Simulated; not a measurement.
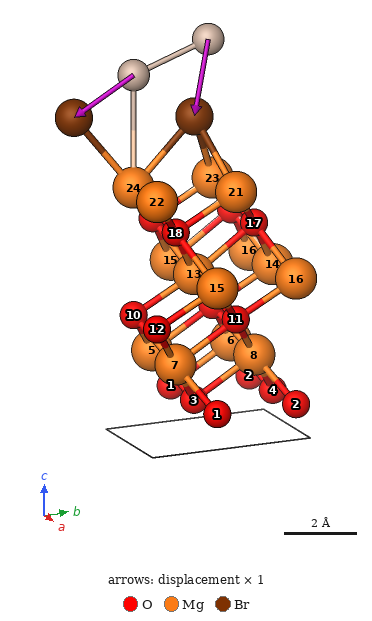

A constrained relaxation of a slab of composition Mg₆BrO₆ (cut from the Fm-3m phase). The starting structure is drawn faded, the final one solid; purple arrows show the displacements, at their true length.

The picture is a ball-and-stick view of the cell of the calculation, outlined in the plane, without the vacuum (origin shifted), seen slightly off an axis.

Case: 1 Br2 a cell, tilted, over a top Mg site. The slab is the (1 1 1) face of MgO with Br2 on it. 12 atoms are held fixed.

The calculation used DFT PBE+D3(BJ), scalar-relativistic, plane waves, PAW. Set-up: plane-wave cutoff 420 eV; k-point mesh 3 × 3 × 1; occupations gaussian; smearing width 0.05 eV; no spin polarisation; dipole correction; atoms relaxed in a fixed cell; force threshold 0.04 eV/Å; at most 100 steps.

**Atoms of which element are displaced furthest, and by how much?**

Bromine: up to 2.18 Å, against 0.04 Å for magnesium.

**What happened in the run?**

Over 18 geometry steps the energy falls by 4.972 eV per cell of the calculation. The largest force component goes from 1 to 0.036 eV/Å. The atom that moves furthest is a Br atom (2.18 Å at 14° to the normal (−c side)). By element the largest moves are Br 2.18 Å, Mg 0.04 Å, O 0.02 Å. The lattice vectors keep their values. Near-neighbour distances that change, for instance: Br–Mg 4.591 → 2.605 Å, Br–Mg 4.417 → 2.598 Å, Br–Mg 4.311 → 2.641 Å, Br–Mg 4.221 → 2.598 Å. New bonds form, among them: Br–Mg (4.22 → 2.60 Å), Br–Mg (4.31 → 2.64 Å), Br–Mg (4.42 → 2.60 Å), Br–Mg (4.59 → 2.60 Å). Bonds break, among them: Br–Br (2.38 → 3.43 Å). Among the angles between lasting bonds that change: O–Mg–Br 123.5° → 82.9°, O–Mg–Br 123.5° → 133.2°, Mg–O–Mg 175.1° → 172.9°.

Limits of the set-up: the periodic images lie only 6.0 Å apart, so the values are limited by the cell's size.

Timing: the PBE+D3(BJ) relaxation behind this (26 atoms in its input) took 8.8 min (wall time) on 4 threads of Arm Neoverse V2, with a peak memory of 2.1 GiB. Command: `dft run input.yaml --threads 4 --pin off --max-ram 10240MiB --backend cpu --events-out ev --progress --plain --runs-dir out`. The host was shared, so the time is rough. The program was a development build.
